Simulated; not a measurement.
Geometry relaxation of Al₈HO (part 3 of 3)

Al₈HO (slab, 10 atoms in the cell); DFT PBEsol, scalar-relativistic, plane waves, PAW, no spin polarisation; cutoff 420 eV, 12×12×1 k-mesh, Gaussian smearing of 0.1 eV. The structure derives from a Materials Project entry. The input holds or restrains some coordinates. It belongs to a series of runs on one base structure; here: OH put at a bridge Al-Al site.

Geometry of the input (Å; fractional positions):
```
2.8363  0.0000  0.0000
-1.4181  2.4563  0.0000
0.0000  0.0000  36.1938
Al 0.3333  0.6667  0.2348
Al 0.0000  0.0000  0.2992
Al 0.6667  0.3333  0.3636
Al 0.0000  0.0000  0.4280
Al 0.3333  0.6667  0.4919
Al 0.0000  0.0000  0.5566
Al 0.6667  0.3333  0.6213
Al 0.0000  0.0000  0.6870
O  0.5000  1.0000  0.7207
H  0.5367  1.1557  0.7450
```

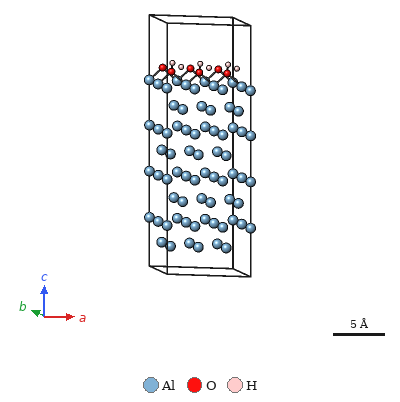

Figure 1. The geometry at step 4 of the log (ball-and-stick view of the 3 × 2 repeat of the cell, with the vacuum cut short, seen slightly off an axis).

### Output, continued
```
SCF iter   1: F=—  HF=-4772.838271 eV  |F-HF|=—  |Δ(HF+E_count)|=         —  Δρ=1.59e-3  dr2=2.23e-3  ethr=2.13e-4  p=0.081 e·Å  D=5.78e-2 V/Å  ΔV_dip=-2.09 eV  dr2_dipole=6.73e-6  V_vac-E_F(+/−)=2.01/4.11 eV  ⟨swp⟩=2.0  Hψ=4735  notcnv=0  defer=292
efield: sawtooth ramp at fractional position 0.9699 (handed on by an earlier solve), width 0.0400; the density the first Hamiltonian is built on has a dipole p = 0.081 e·Å; the dipole correction subtracts the counter field D = 5.78e-2 V/Å, which shifts the + side's vacuum level by -2.09 eV against the − side's; the planar-averaged density in the ramp window peaks in size at 2.1e-7 e/Å³
preconditioner: auto → LDOS  [metal: Δε(μ)=0.028 eV  Ē_g=7.866 eV  σ=0.100 eV  W_gap=0.15  n_scr=22 (ndim 8)  ℏωp=12.6 eV  f_vac=0.402  D(μ)=3.08/eV (n_scr^D=16)  β→1.0]
SCF iter   2: F=—  HF=-4772.837903 eV  |F-HF|=—  |Δ(HF+E_count)|=   3.68e-4  Δρ=4.77e-4  dr2=4.30e-4  ethr=7.19e-6  p=0.081 e·Å  D=5.82e-2 V/Å  ΔV_dip=-2.11 eV  dr2_dipole=7.74e-6  V_vac-E_F(+/−)=2.00/4.11 eV  ⟨swp⟩=2.3  Hψ=3502  notcnv=0  defer=292
SCF iter   3: F=—  HF=-4772.837851 eV  |F-HF|=—  |Δ(HF+E_count)|=   5.22e-5  Δρ=2.44e-4  dr2=1.10e-4  ethr=1.39e-6  p=0.082 e·Å  D=5.90e-2 V/Å  ΔV_dip=-2.13 eV  dr2_dipole=9.22e-6  V_vac-E_F(+/−)=1.97/4.11 eV  ⟨swp⟩=2.2  Hψ=2850  notcnv=0  defer=292
SCF iter   4: F=—  HF=-4772.837821 eV  |F-HF|=—  |Δ(HF+E_count)|=   2.96e-5  Δρ=4.72e-5  dr2=3.63e-6  ethr=3.54e-7  p=0.082 e·Å  D=5.87e-2 V/Å  ΔV_dip=-2.12 eV  dr2_dipole=5.24e-8  V_vac-E_F(+/−)=1.98/4.11 eV  ⟨swp⟩=2.0  Hψ=2277  notcnv=0  defer=292
iter 5 did not close the SCF: its close was put off until two iterations running show no level that it waits for move by more than its bar (scf_convergence_deferred on its scf_iter line)
SCF iter   5: F=-4772.837820 eV  HF=-4772.837820 eV  |F-HF|=1.61e-8  |Δ(HF+E_count)|=   8.33e-7  Δρ=6.45e-6  dr2=7.61e-8  ethr=4.96e-9  p=0.082 e·Å  D=5.87e-2 V/Å  ΔV_dip=-2.12 eV  dr2_dipole=1.26e-8  V_vac-E_F(+/−)=1.98/4.11 eV  ⟨swp⟩=19.6  Hψ=19121  notcnv=0
iter 6 did not close the SCF: its close was put off until two iterations running show no level that it waits for move by more than its bar (scf_convergence_deferred on its scf_iter line)
SCF iter   6: F=-4772.837820 eV  HF=-4772.837820 eV  |F-HF|=8.54e-10  |Δ(HF+E_count)|=   2.93e-8  Δρ=1.21e-6  dr2=4.96e-9  ethr=2.45e-10  p=0.082 e·Å  D=5.87e-2 V/Å  ΔV_dip=-2.12 eV  dr2_dipole=5.23e-10  V_vac-E_F(+/−)=1.98/4.11 eV  ⟨swp⟩=9.7  Hψ=13252  notcnv=0
SCF iter   7: F=-4772.837820 eV  HF=-4772.837820 eV  |F-HF|=2.16e-10  |Δ(HF+E_count)|=   4.26e-9  Δρ=2.31e-7  dr2=8.48e-11  ethr=1.60e-11  p=0.082 e·Å  D=5.87e-2 V/Å  ΔV_dip=-2.12 eV  dr2_dipole=8.19e-13  V_vac-E_F(+/−)=1.98/4.11 eV  ⟨swp⟩=8.4  Hψ=11616  notcnv=0
SCF 8 converged in 7 iterations: F = -4772.837820 eV  dr2 = 8.48e-11
relax step   8: F+E_penalty+E_count = -4772.83782021 eV  Δ(F+E_penalty+E_count) = -9.980e-4 eV  max|allowed force component| = 1.911e-2 eV/Å  Δτ_max = 0.0202 Å  (7 SCF iters, dr2 threshold 1.54e-6 eV, accepted)
iter 1 solved again at ethr=5.22e-11 eV; its pass at ethr=3.10e-3 eV (dr2=1.62e-8 eV) is discarded
SCF iter   1: F=—  HF=-4772.837805 eV  |F-HF|=—  |Δ(HF+E_count)|=         —  Δρ=1.35e-6  dr2=1.68e-8  ethr=5.22e-11  p=0.082 e·Å  D=5.87e-2 V/Å  ΔV_dip=-2.12 eV  dr2_dipole=8.06e-9  V_vac-E_F(+/−)=1.98/4.11 eV  ⟨swp⟩=1.3  Hψ=5948  notcnv=0
efield: sawtooth ramp at fractional position 0.9699 (handed on by an earlier solve), width 0.0400; the density the first Hamiltonian is built on has a dipole p = 0.082 e·Å; the dipole correction subtracts the counter field D = 5.87e-2 V/Å, which shifts the + side's vacuum level by -2.12 eV against the − side's; the planar-averaged density in the ramp window peaks in size at 2.5e-7 e/Å³
SCF iter   2: F=-4772.837820 eV  HF=-4772.837820 eV  |F-HF|=3.64e-8  |Δ(HF+E_count)|=   1.53e-5  Δρ=1.52e-6  dr2=2.89e-8  ethr=5.22e-11  p=0.082 e·Å  D=5.87e-2 V/Å  ΔV_dip=-2.12 eV  dr2_dipole=1.39e-8  V_vac-E_F(+/−)=1.98/4.11 eV  ⟨swp⟩=11.8  Hψ=13841  notcnv=0
SCF 9 converged in 2 iterations: F = -4772.837820 eV  dr2 = 2.89e-8
relax step   9: F+E_penalty+E_count = -4772.83782018 eV  Δ(F+E_penalty+E_count) = +3.697e-8 eV  max|allowed force component| = 1.912e-2 eV/Å  Δτ_max = 0.0000 Å  (2 SCF iters, accepted)
WARN: The output density's exchange-correlation potential varies sharply where the density is thin. Do not read a vacuum level from v_tot or v_xc, or from such a field of the output density. On a cell that repeats whose density bears no net charge and no dipole along the vacuum's axis use v_es (v_loc + v_h of the components); under efield.dipole_correction with no amplitude use v_es + v_field, which holds any external_charges[].barrier, or the levels of the report's work_function block, which leave it out; under a non-zero efield.amplitude the vacuum is tilted and has no level; on a cell that repeats and bears such a dipole with no correction it is tilted too, and efield.dipole_correction with no amplitude gives each side of its ramp a level where efield: is served; in a cell that repeats whose density bears a net charge (total_charge, or a fill off its count) it is curved and has none; of a slab under crystal.periodic whose density bears no net charge use v_es, which has a level on each side, short of where the two are joined; of another it falls or rises all the way out and has none; of a slab beside external_charges read slab_vacuum_level instead, which it has where they leave it neutral. The grid or the basis barely resolves most such structure, and the values can differ between equally converged runs; as a rule a tighter scf.convergence.dr2_threshold does not remove it. Where the density itself ripples (under the LDA too) a higher basis.ecutwfc lessens it. The files hold the spikes' plane waves up to the density's cutoff. Files: v_tot_of_output_density and the like, and their columns of v_z.tsv (output.write_potential); v_xc_of_output_density and the like, and their columns of v_comp_z.tsv (output.write_potential_components). Measured: with its Gaussian average of σ = 0.25 Å subtracted twice, the exchange-correlation potential is over 0.1 eV at 9 of the grid points where the equally averaged density (valence and model cores) is under 1e-3 e/Å³, and 0.172 eV at the most among them, at an averaged density of 5.5e-8 e/Å³. The input density's (outcome.potential() and, of a run that writes arrays, v_tot and v_xc) is over 0.1 eV, so measured, at 12 points of its own thin density, 0.161 eV at the most. See output.write_potential in the manual, Limitations
SCF converged after 2 iterations
Free energy (F): -4772.837820 eV
Harris-Foulkes:  -4772.837820 eV  (|F-HF|=3.64e-8)
Internal energy: -4772.822439 eV  (E = F + TS)
E sigma→0 (E₀):  -4772.830130 eV
Entropy (-TS):   -0.015381 eV (-1.538 meV/atom)
Fermi energy:    3.174573 eV
Dipole field:    D = 0.058552 V/Å  (p = 0.081592 e·Å, saw-weighted, corrected)
Work function:   Φ+ = 1.9857 eV   Φ− = 4.1049 eV
Levels:          The Fermi level and band energies are counted from a zero that moves with the ramp; work functions are not
--- Per-component energies (eV) ---
  E_band       = -90.529671
  E_kinetic    = 374.520984
  E_local      = -13848.479636  (includes V_loc(G=0)·N_el)
  E_nonlocal   = 133.366562
  E_hartree    = 6828.164550
  E_xc         = -397.181131
  E_vxc        = -338.556902  (∫ρ·V_xc dr)
  E_paw        = -3791.035712  (= ΣΔE_a)
  E_vpaw       = -65.824909  (= ΣTr[D̂ρ^β])
  E_aug_tail   = 0.001282  (compensation charges beyond the density's cutoff)
  E_efield     = 0.002389  (sawtooth field / dipole correction)
  E_vefield    = -1.871283  (∫n·V_field dr)
  E_ewald      = 5927.629874
  E_core_change = 0.188400  (= ΣΔE_core)
  E_smearing   = -0.015381  (= −TS)
  E_closure    = -0.000000  (closes the sum)
  Σ components = -4772.837820   (vs F -4772.837820, Δ=0.00e0)
--- Forces (eV/Å), atoms counted from 1 ---
  atom   1  Al     0.00001706     0.00097845     0.00394944
  atom   2  Al     0.00001204    -0.00472391     0.03419071
  atom   3  Al    -0.00011921    -0.00392167    -0.04655890
  atom   4  Al    -0.00079782     0.00277171     0.00871681
  atom   5  Al    -0.00020559    -0.00037182    -0.00078529
  atom   6  Al     0.00040616    -0.00008142     0.00298594
  atom   7  Al     0.00003607     0.00093494    -0.00332885
  atom   8  Al     0.00096582     0.00022803    -0.01911778
  atom   9  O     -0.00047742     0.00906364     0.01341687
  atom  10  H      0.00016341    -0.00487748     0.00652088
  max |Σ_I F_I| component: 1.02e-5 eV/Å
--- Band table (eV; the first three rows and the last of 74) ---
  k-point 0: bands = ["-19.5808", "-8.1818", "-7.8764", "-7.4804", "-6.9159", "-6.1858", "-5.2957", "-4.2159", "-3.0174", "-1.9947", "-1.5555", "-1.2994", "0.1620", "1.7345", "3.2726", "4.3451", "5.1622", "5.7444", "6.4002", "7.1702", "7.3932", "8.5675", "8.7228", "10.0921", "10.4432", "11.9032"]
  k-point 1: bands = ["-19.5199", "-8.0518", "-7.7164", "-7.3238", "-6.7662", "-6.0394", "-5.1541", "-4.0852", "-2.9512", "-2.1337", "-1.6111", "-1.1793", "0.3316", "1.9173", "3.4787", "4.4977", "5.3380", "5.8862", "6.5870", "7.2961", "7.5711", "8.7358", "8.8335", "10.2085", "10.5224", "11.4234"]
  k-point 2: bands = ["-19.3484", "-7.7186", "-7.2334", "-6.8552", "-6.3212", "-5.6074", "-4.7478", "-3.7674", "-2.9632", "-2.0594", "-1.7590", "-0.7467", "0.8015", "2.4062", "4.0219", "4.9289", "5.8088", "6.3028", "7.0923", "7.6092", "7.9897", "8.4482", "8.5360", "8.8570", "9.2560", "9.3369"]
  k-point 73: bands = ["-18.5975", "-6.8823", "-5.0404", "-2.4147", "-2.0316", "-1.9169", "-1.7315", "-1.5960", "-1.3012", "-1.1387", "-0.6361", "-0.2646", "0.3741", "0.5156", "1.2270", "1.8090", "2.6577", "2.8638", "4.1361", "4.2896", "5.3923", "5.6396", "6.8643", "7.1493", "8.1020", "8.6535"]
--- Relaxed structure (9 steps of the walk, 9 accepted, 0 SCFs on fresh bases) ---
  F+E_penalty+E_count = -4772.83782018 eV   max|allowed force component| = 1.912e-2 eV/Å
  atoms:
    - { symbol: Al, position: [0.3333333333, 0.6666666667000001, 0.23484710179999999] }
    - { symbol: Al, position: [0.0, 0.0, 0.29923768359999997] }
    - { symbol: Al, position: [0.6666666667000001, 0.33333333330000003, 0.3636282653] }
    - { symbol: Al, position: [0.0, 0.0, 0.4280188471] }
    - { symbol: Al, position: [0.3349739160771645, 0.6714114699758914, 0.4913650698761506] }
    - { symbol: Al, position: [0.010125530065738624, 0.02386902276407141, 0.5553554520924158] }
    - { symbol: Al, position: [0.6747367832560116, 0.3540636823759868, 0.6195827112679583] }
    - { symbol: Al, position: [-0.018489680328333716, -0.031150241866202237, 0.6814733983614524] }
    - { symbol: O, position: [0.45247511140903696, 0.9106886188422738, 0.7194533895183455] }
    - { symbol: H, position: [0.610521924383267, 1.2268941431784315, 0.7361303015304936] }
```

### Trajectory as extended XYZ (Å, eV, eV/Å), 9 frames, from step=1 to step=9
```
10
Lattice="2.8363 0.0000 0.0000 -1.4181 2.4563 0.0000 0.0000 0.0000 36.1938" Properties=species:S:1:pos:R:3:forces:R:3 step=1 energy=-4772.64666
Al    0.0000    1.6375    8.5000    0.0004  -0.0008  -0.0002
Al    0.0000    0.0000   10.8305    0.0005  -0.0008   0.0228
Al    1.4181    0.8188   13.1611   -0.0002  -0.0042  -0.0288
Al    0.0000    0.0000   15.4916    0.0001   0.0026   0.0221
Al    0.0000    1.6375   17.8037    0.0012  -0.0140   0.0479
Al    0.0000    0.0000   20.1443   -0.0037  -0.0051  -0.0035
Al    1.4181    0.8188   22.4875    0.0024   0.1138   0.2867
Al    0.0000    0.0000   24.8655    0.0362   0.0751  -1.5714
O     0.0000    2.4563   26.0855   -0.1398  -0.5207   0.3812
H    -0.1169    2.8388   26.9655    0.1028   0.3540   0.8424
10
Lattice="2.8363 0.0000 0.0000 -1.4181 2.4563 0.0000 0.0000 0.0000 36.1938" Properties=species:S:1:pos:R:3:forces:R:3 step=2 energy=-4772.73252
Al    0.0000    1.6375    8.5000    0.0002  -0.0007  -0.0104
Al    0.0000    0.0000   10.8305    0.0006  -0.0015   0.0247
Al    1.4181    0.8188   13.1611   -0.0003  -0.0035  -0.0460
Al    0.0000    0.0000   15.4916   -0.0003   0.0034   0.0975
Al   -0.0010    1.6488   17.8166    0.0001   0.0048  -0.0523
Al   -0.0040    0.0465   20.1480   -0.0006   0.0188   0.0220
Al    1.4159    0.9156   22.4839   -0.0019  -0.0337  -0.1694
Al   -0.0048   -0.0284   24.6777    0.0380   0.2144  -0.3381
O    -0.0041    2.3712   25.9348   -0.1711  -0.2985   0.3399
H    -0.1009    2.7397   26.8384    0.1353   0.0965   0.1322
10
Lattice="2.8363 0.0000 0.0000 -1.4181 2.4563 0.0000 0.0000 0.0000 36.1938" Properties=species:S:1:pos:R:3:forces:R:3 step=3 energy=-4772.79557
Al    0.0000    1.6375    8.5000    0.0001   0.0001  -0.0041
Al    0.0000    0.0000   10.8305    0.0002  -0.0019   0.0277
Al    1.4181    0.8188   13.1611   -0.0001  -0.0031  -0.0421
Al    0.0000    0.0000   15.4916   -0.0009   0.0108   0.0173
Al   -0.0029    1.6676   17.7901   -0.0006  -0.0028   0.0041
Al   -0.0093    0.0803   20.1133    0.0010   0.0169  -0.0201
Al    1.4072    0.9424   22.4318   -0.0025  -0.0246   0.0932
Al   -0.0147    0.0190   24.6801    0.0149   0.0376   0.0738
O    -0.0124    2.1835   25.9930   -0.0745  -0.0240   0.0885
H    -0.0550    2.6930   26.8379    0.0626  -0.0090  -0.2381
10
Lattice="2.8363 0.0000 0.0000 -1.4181 2.4563 0.0000 0.0000 0.0000 36.1938" Properties=species:S:1:pos:R:3:forces:R:3 step=4 energy=-4772.80510
Al    0.0000    1.6375    8.5000    0.0001   0.0007  -0.0003
Al    0.0000    0.0000   10.8305    0.0001  -0.0031   0.0306
Al    1.4181    0.8188   13.1611   -0.0001  -0.0031  -0.0444
Al    0.0000    0.0000   15.4916   -0.0014   0.0081   0.0207
Al   -0.0036    1.6643   17.7905    0.0000   0.0037   0.0031
Al   -0.0094    0.0900   20.1144   -0.0002  -0.0080  -0.0084
Al    1.4050    0.9076   22.4382   -0.0004   0.0086   0.0491
Al   -0.0165   -0.0129   24.6811    0.0047  -0.0053   0.0667
O    -0.0160    2.1758   26.0101   -0.0360  -0.0776   0.0271
H    -0.0414    2.7475   26.8100    0.0334   0.0763  -0.1440
10
Lattice="2.8363 0.0000 0.0000 -1.4181 2.4563 0.0000 0.0000 0.0000 36.1938" Properties=species:S:1:pos:R:3:forces:R:3 step=5 energy=-4772.81806
Al    0.0000    1.6375    8.5000    0.0000   0.0010   0.0034
Al    0.0000    0.0000   10.8305    0.0000  -0.0041   0.0343
Al    1.4181    0.8188   13.1611   -0.0002  -0.0031  -0.0469
Al    0.0000    0.0000   15.4916   -0.0016   0.0077   0.0134
Al   -0.0041    1.6607   17.7871   -0.0004  -0.0041   0.0065
Al   -0.0103    0.0743   20.1082    0.0001  -0.0025  -0.0023
Al    1.4036    0.8839   22.4348    0.0009   0.0135   0.0218
Al   -0.0171   -0.0390   24.6724    0.0037  -0.0819  -0.0627
O    -0.0160    2.1511   26.0137   -0.0083   0.4207   0.5295
H    -0.0192    2.8399   26.7357    0.0057  -0.3472  -0.4970
10
Lattice="2.8363 0.0000 0.0000 -1.4181 2.4563 0.0000 0.0000 0.0000 36.1938" Properties=species:S:1:pos:R:3:forces:R:3 step=6 energy=-4772.82702
Al    0.0000    1.6375    8.5000    0.0000   0.0011   0.0048
Al    0.0000    0.0000   10.8305    0.0000  -0.0052   0.0341
Al    1.4181    0.8188   13.1611   -0.0002  -0.0037  -0.0462
Al    0.0000    0.0000   15.4916   -0.0015   0.0035   0.0032
Al   -0.0037    1.6486   17.7831   -0.0002  -0.0068   0.0102
Al   -0.0087    0.0490   20.1010    0.0003  -0.0003  -0.0063
Al    1.4067    0.8478   22.4242    0.0007   0.0198   0.0262
Al   -0.0135   -0.0873   24.6702    0.0031  -0.0380  -0.0849
O    -0.0125    2.1980   26.0365   -0.0027   0.6933   0.5978
H    -0.0127    2.9853   26.6623    0.0003  -0.6640  -0.5389
10
Lattice="2.8363 0.0000 0.0000 -1.4181 2.4563 0.0000 0.0000 0.0000 36.1938" Properties=species:S:1:pos:R:3:forces:R:3 step=7 energy=-4772.83682
Al    0.0000    1.6375    8.5000    0.0000   0.0011   0.0043
Al    0.0000    0.0000   10.8305    0.0000  -0.0051   0.0341
Al    1.4181    0.8188   13.1611   -0.0002  -0.0038  -0.0467
Al    0.0000    0.0000   15.4916   -0.0012   0.0018   0.0115
Al   -0.0029    1.6469   17.7853    0.0001   0.0000   0.0008
Al   -0.0062    0.0553   20.1028   -0.0002  -0.0001  -0.0059
Al    1.4093    0.8627   22.4262    0.0008   0.0007   0.0027
Al   -0.0105   -0.0843   24.6657    0.0011  -0.0240  -0.0449
O    -0.0103    2.2168   26.0408   -0.0001  -0.1059  -0.1112
H    -0.0100    2.9982   26.6315   -0.0006   0.1354   0.1568
10
Lattice="2.8363 0.0000 0.0000 -1.4181 2.4563 0.0000 0.0000 0.0000 36.1938" Properties=species:S:1:pos:R:3:forces:R:3 step=8 energy=-4772.83782
Al    0.0000    1.6375    8.5000    0.0000   0.0010   0.0040
Al    0.0000    0.0000   10.8305    0.0000  -0.0047   0.0341
Al    1.4181    0.8188   13.1611   -0.0001  -0.0039  -0.0465
Al    0.0000    0.0000   15.4916   -0.0008   0.0028   0.0087
Al   -0.0021    1.6492   17.7843   -0.0002  -0.0004  -0.0008
Al   -0.0051    0.0586   20.1004    0.0004  -0.0001   0.0030
Al    1.4116    0.8697   22.4250    0.0000   0.0009  -0.0034
Al   -0.0083   -0.0765   24.6651    0.0010   0.0002  -0.0191
O    -0.0081    2.2369   26.0397   -0.0005   0.0091   0.0135
H    -0.0083    3.0136   26.6433    0.0002  -0.0049   0.0065
10
Lattice="2.8363 0.0000 0.0000 -1.4181 2.4563 0.0000 0.0000 0.0000 36.1938" Properties=species:S:1:pos:R:3:forces:R:3 step=9 energy=-4772.83782
Al    0.0000    1.6375    8.5000    0.0000   0.0010   0.0039
Al    0.0000    0.0000   10.8305    0.0000  -0.0047   0.0342
Al    1.4181    0.8188   13.1611   -0.0001  -0.0039  -0.0466
Al    0.0000    0.0000   15.4916   -0.0008   0.0028   0.0087
Al   -0.0021    1.6492   17.7843   -0.0002  -0.0004  -0.0008
Al   -0.0051    0.0586   20.1004    0.0004  -0.0001   0.0030
Al    1.4116    0.8697   22.4250    0.0000   0.0009  -0.0033
Al   -0.0083   -0.0765   24.6651    0.0010   0.0002  -0.0191
O    -0.0081    2.2369   26.0397   -0.0005   0.0091   0.0134
H    -0.0083    3.0136   26.6433    0.0002  -0.0049   0.0065
```

### Results in brief

```csv
quantity,value
outcome,converged under the restraints of the input
electrons treated,31
free energy,−4772.8378 eV
"work function, top face",1.99 eV
"work function, bottom face",4.10 eV
Fermi energy,3.175 eV
gap on the k-point mesh,none (metallic)
final volume,252.15 Å³
work function (upper face),1.99 eV
"largest force (length of the vector) at the end, held atoms and coordinates included",0.047 eV/Å
hardware,"2 threads of Intel Xeon @ 2.70GHz, 189 GiB of memory available, shared host"
wall time,4.4 min (CPU time 8.7 min)
peak memory,0.77 GiB
```

The program warns: the exchange-correlation potential is rough where the density is thin. The cell holds an odd number of electrons but the run has no spin polarisation.
